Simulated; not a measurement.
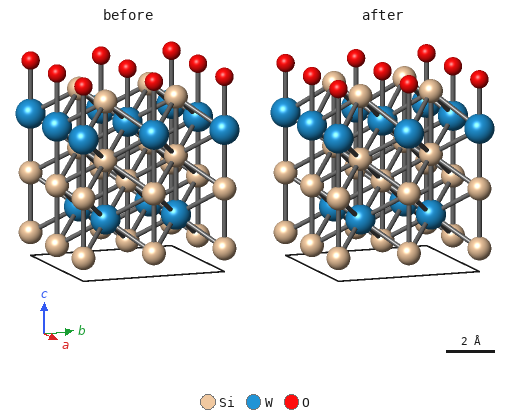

The structure of a slab of composition Si₄W₂O (cut from the I4/mmm phase) before (left) and after (right) a constrained relaxation, at one scale.

Style: ball-and-stick. Shown: the 2 × 2 repeat of the cell, outlined in the plane, without the vacuum, slightly off an axis.

Case: O put at a top W site. The slab is the (0 0 1) face of Si2W with O on it. 3 atoms are held fixed.

The calculation used DFT PBEsol, scalar-relativistic, plane waves, PAW.

Input file:
```yaml
crystal:
  lattice:
    - [3.2024995621, 0.0, 0.0]
    - [0.0, 3.2024995621, 0.0]
    - [0.0, 0.0, 25.4948902205]
  atoms:
    - { symbol: Si, position: [0.0, 0.0, 0.3334001412] }
    - { symbol: W, position: [0.5, 0.5, 0.3841362679] }
    - { symbol: Si, position: [0.0, 0.0, 0.4348723945] }
    - { symbol: Si, position: [0.5, 0.5, 0.4844341095] }
    - { symbol: W, position: [0.0, 0.0, 0.5348591188] }
    - { symbol: Si, position: [0.5, 0.5, 0.5841633354] }
    - { symbol: O, position: [0.0, 0.0, 0.6249558233] }
basis:
  ecutwfc: 420
kpoints:
  mp_grid: { grid: [9, 9, 1] }
hamiltonian:
  xc: pbesol
scf:
  occupations: { method: gaussian, width: 0.1 }
output:
  forces: true
  eigenvalues: true
relax:
  adjacent_minimum: "off"
  f_tol: 0.03
  max_steps: 70
  constraints: [{ sites: [0, 1, 2] }]
efield:
  axis: 3
  dipole_correction: true
  ramp_width: 0.04
```

Launched with:
```bash
dft run input.yaml --threads 1 --pin off --max-ram 2560MiB --backend cpu --events-out ev --progress --plain --runs-dir out
```

What changed between the two?

Si6 moves most: 0.25 Å along the normal (+c). By element the largest moves are Si 0.25 Å, O 0.11 Å, W 0.05 Å. The cell doesn't change. Near-neighbour distances that change, for instance: Si4–Si6 2.543 → 2.734 Å, W5–O7 2.297 → 2.137 Å, W5–Si6 2.590 → 2.691 Å, W2–Si4 2.557 → 2.612 Å. Among the angles between lasting bonds that change: W5–Si6–W5 121.9° → 114.6°, Si4–Si6–W5 61.0° → 57.3°, W5–Si6–W5 76.4° → 73.0°. Over 4 geometry steps the energy falls by 0.350 eV per cell of the calculation. The largest force component left free by the constraints goes from 2.1 to 0.008 eV/Å.

Limits of the set-up: the periodic images lie only 3.2 Å apart, so the values are limited by the cell's size.

The PBEsol relaxation behind this (7 atoms in its input) took 40 s of wall time on one thread of Intel Xeon Platinum 8488C (Sapphire Rapids), with a peak memory of 0.54 GiB. The host was shared, and the program was a development build.
